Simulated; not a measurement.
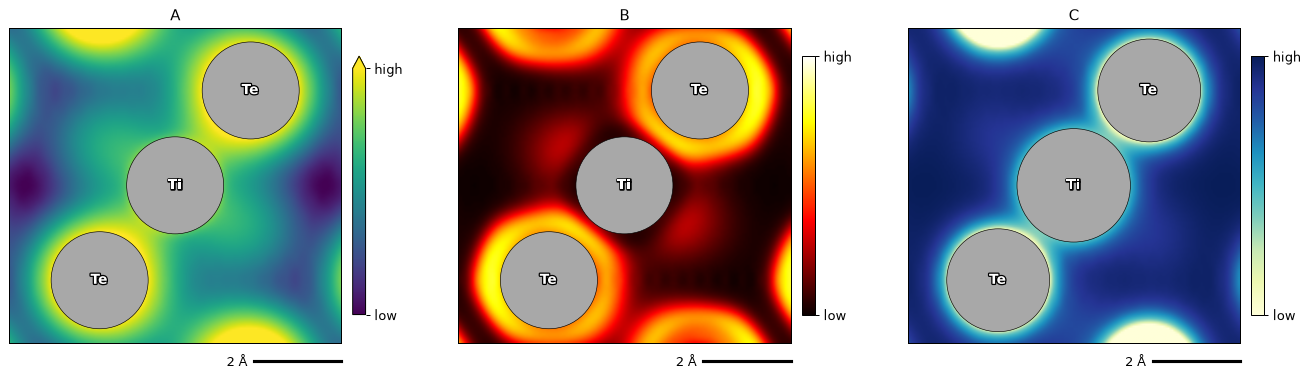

TiTe2: 3 fields on the (110) plane of the conventional cell, with unlabelled colour scales. Grey discs cover the atomic cores.

Space group P-3m1; a cell that goes back to a database of computed crystals (as listed there, or changed since), not necessarily the ambient phase; started from the database_164 prototype, which need not be the ambient phase; computed without spin polarisation.

Theory: DFT PBE, scalar-relativistic, plane waves, PAW.

```
Ti Te
1.0
     3.76791    0.00000    0.00000
    -1.88396    3.26311    0.00000
     0.00000    0.00000    6.91887
Ti Te
1 2
Direct
  0.00000 0.00000 0.00000
  0.66667 0.33333 0.74977
  0.33333 0.66667 0.25023
```

### The panels show electron localisation function, electrostatic potential energy of an electron and valence pseudo-density in some order. Assign them.

Panel A: valence pseudo-density. Panel B: electron localisation function. Panel C: electrostatic potential energy of an electron (low next to the atoms, rising into the space between them). From the grid: Ti–Te (2.78 Å): the density is about 0.36 e/Å³ at the midpoint; the ELF peaks at about 0.70 in the valence shell of Te, 1.3 Å from its nucleus, and is about 0.60 at the midpoint.

The PBE cell relaxation behind this (3 atoms in its input) took 2.8 min (wall time) on one thread of Arm Neoverse V1, with a peak memory of 0.54 GiB. Launch command: `dft run input.yaml --threads 1 --pin off --max-ram 2560MiB --backend cpu --events-out ev --progress --plain --runs-dir out`. The host was shared, so the time is rough. The program was a development build.
